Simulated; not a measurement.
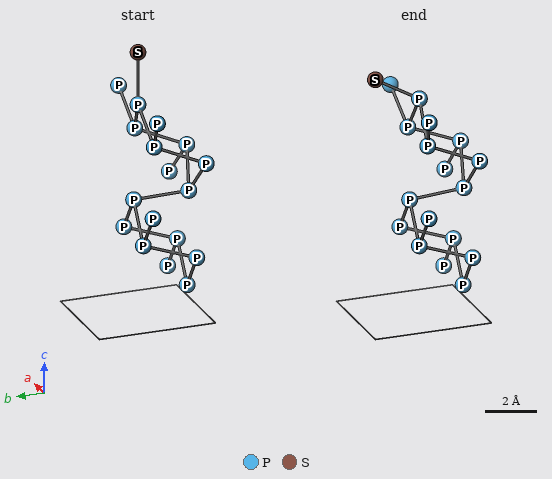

The structure of a slab of composition P16S (cut from the Cmce phase) before (left) and after (right) a constrained relaxation, at one scale.

The picture is a ball-and-stick view of the cell of the calculation, outlined in the plane, without the vacuum (origin shifted), seen from a free direction.

Case: S put at a top P site. The slab is the (0 0 1) face of P with S on it. 8 atoms are held fixed.

Method: DFT PBE+D3(BJ), scalar-relativistic, plane waves, PAW. Settings: plane-wave cutoff 420 eV; k-point mesh 5 × 6 × 1; occupations gaussian; smearing width 0.1 eV; no spin polarisation; dipole correction; atoms relaxed in a fixed cell; force threshold 0.03 eV/Å; at most 70 steps.

Question: What changed between the two?

Answer: After 14 accepted moves (15 points after the start) the energy has fallen by 1.024 eV per cell of the calculation. Largest force component left free by the constraints: 2.9 eV/Å at the start, 0.025 eV/Å at the end. The line search rejected the trial step at point 14 of the run, counted from 0. The largest move is that of the S atom, 1.87 Å at 57° to the normal (−c side). By element the largest moves are S 1.87 Å, P 0.31 Å. The lattice vectors keep their values. Near-neighbour distances that change, for instance: P–S 2.120 → 1.986 Å, P–P 2.160 → 2.277 Å, P–P 2.233 → 2.251 Å, P–P 2.251 → 2.233 Å. Among the angles between lasting bonds that change: P–P–S 128.9° → 105.4°, P–P–P 109.4° → 99.8°, P–P–P 109.4° → 100.8°. The run took 4.7 min on 2 threads of AMD EPYC 9R45 96-Core Processor (Zen 5), with other jobs on the host, peak memory 1.5 GiB.

Limits of the set-up: the periodic images lie only 5.4 Å apart, so the values are limited by the cell's size.
